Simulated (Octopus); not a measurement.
System: fcc Pt, space group Fm-3m (No. 225), 1 atom in the primitive cell. The cell is scaled at fixed shape and fractional positions; at the middle volume, cubic a = 3.922 Å. Level of theory: PBE, pseudodojo_pbe (PseudoDojo 0.5, PBE), no spin polarisation, no spin-orbit coupling, 12×12×12 k mesh, Fermi-Dirac smearing of 0.05 eV; code Octopus 16.4.

It is a metal. At 15.08 Å³/atom some levels near the Fermi level are X double above at +0.48 eV, L single below at −0.52 eV, W single below at −2.03 eV and Γ band bottom at −10.26 eV (named by k point, degeneracy and side).

How does each level move against the Fermi level from 14.18 Å³/atom to 15.98 Å³/atom?

X double above goes from +0.54 to +0.43 eV, L single below goes from −0.77 to −0.28 eV, W single below goes from −2.27 to −1.82 eV and Γ band bottom goes from −10.97 to −9.62 eV. The Fermi level lies 10.97 eV above the band bottom at the smallest volume and 9.62 eV at the largest, a power law of about V^−1.09.

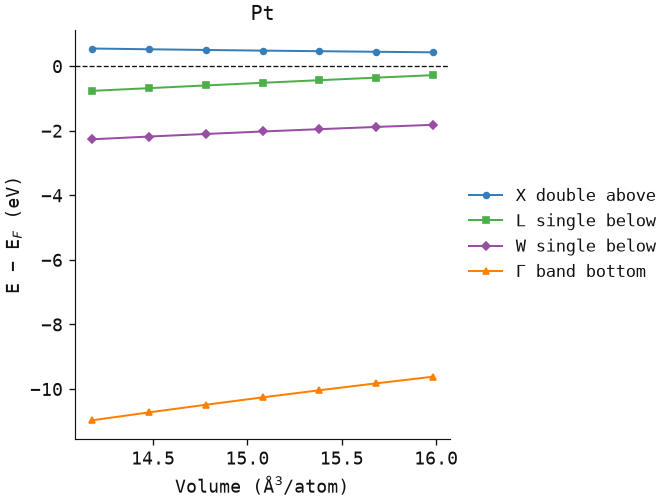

Levels at named k points against volume, from the Fermi level of each run. Each is named by its point, its degeneracy (spin aside) and its side of the Fermi level at the middle volume, where it is the nearest level on that side; the band bottom is the lowest valence level above the core-like shells.

| volume | X double above (eV) | L single below (eV) | W single below (eV) | Γ band bottom (eV) |
| --- | --- | --- | --- | --- |
| 14.18 Å³/atom | 0.54 | −0.77 | −2.27 | −10.97 |
| 14.48 Å³/atom | 0.52 | −0.68 | −2.18 | −10.73 |
| 14.78 Å³/atom | 0.50 | −0.60 | −2.10 | −10.49 |
| 15.08 Å³/atom | 0.48 | −0.52 | −2.03 | −10.26 |
| 15.38 Å³/atom | 0.46 | −0.44 | −1.95 | −10.04 |
| 15.68 Å³/atom | 0.44 | −0.36 | −1.89 | −9.83 |
| 15.98 Å³/atom | 0.43 | −0.28 | −1.82 | −9.62 |

Spin-orbit coupling is left out, which matters for Pt. The Fermi level is that of this mesh and smearing.

Timing: 7 timed runs behind this (PBE equation of state) needed 3.8 to 4.3 min of wall time each (median 4.1 min), on one thread of Arm Neoverse V1. Launch command: `OMP_NUM_THREADS=1 octopus > out.log`. The hosts were shared, so the times are rough.
